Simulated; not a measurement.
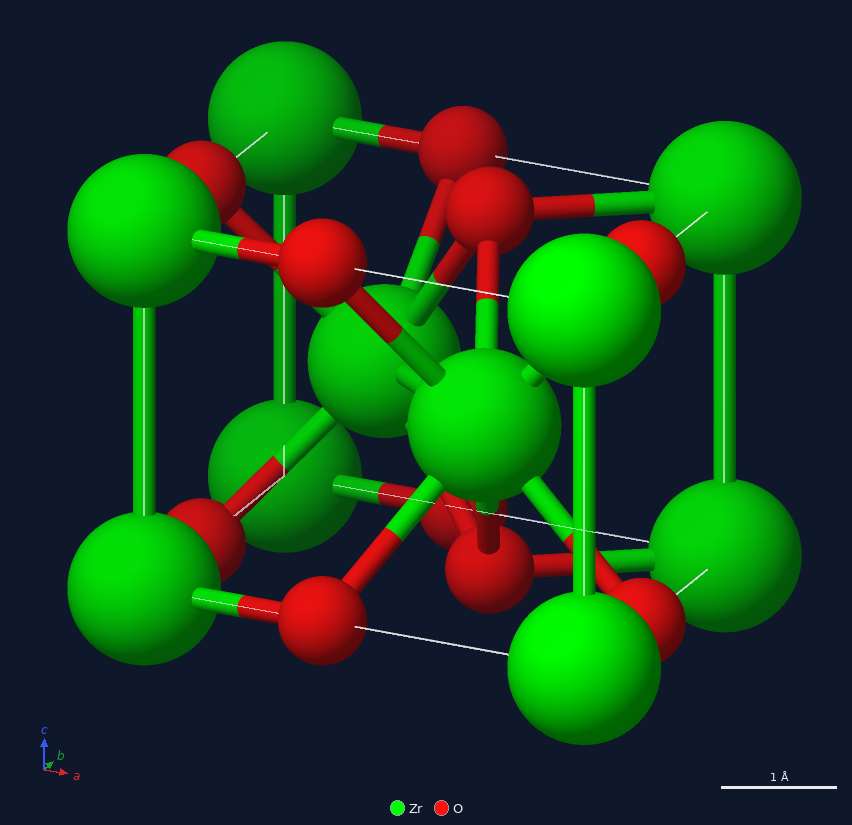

View slightly off an axis, drawn as a ball-and-stick model. Thin lines show the conventional unit cell, with boundary atoms drawn in all their periodic places.

Size of the cell: a = 5.31 Å, b = 5.31 Å, c = 3.20 Å, α = 90.00°, β = 90.00°, γ = 120.00°.

Pairs joined by sticks: O–Zr up to 2.86 Å, Zr–Zr up to 3.22 Å (cut-off distances).

Question: What is the chemical formula?

Answer: ZrO. The cell holds 3 Zr, 3 O, counting shared atoms by their share.

Question: State the space group and its number.

Answer: P-62m (No. 189), with Zr on 2d, Zr on 1a and O on 3f.

Origin of the cell: a structure listed in the Materials Project, with elements exchanged, so it need not be a known form of the compound. Relaxation method: DFT PBE, scalar-relativistic, plane waves, PAW.

The PBE cell relaxation behind this (6 atoms in its input) took 48 s of wall time on one thread of Intel Xeon 6975P-C (Granite Rapids), with a peak memory of 0.58 GiB. The host was shared, so the time is rough. The program was a development build.
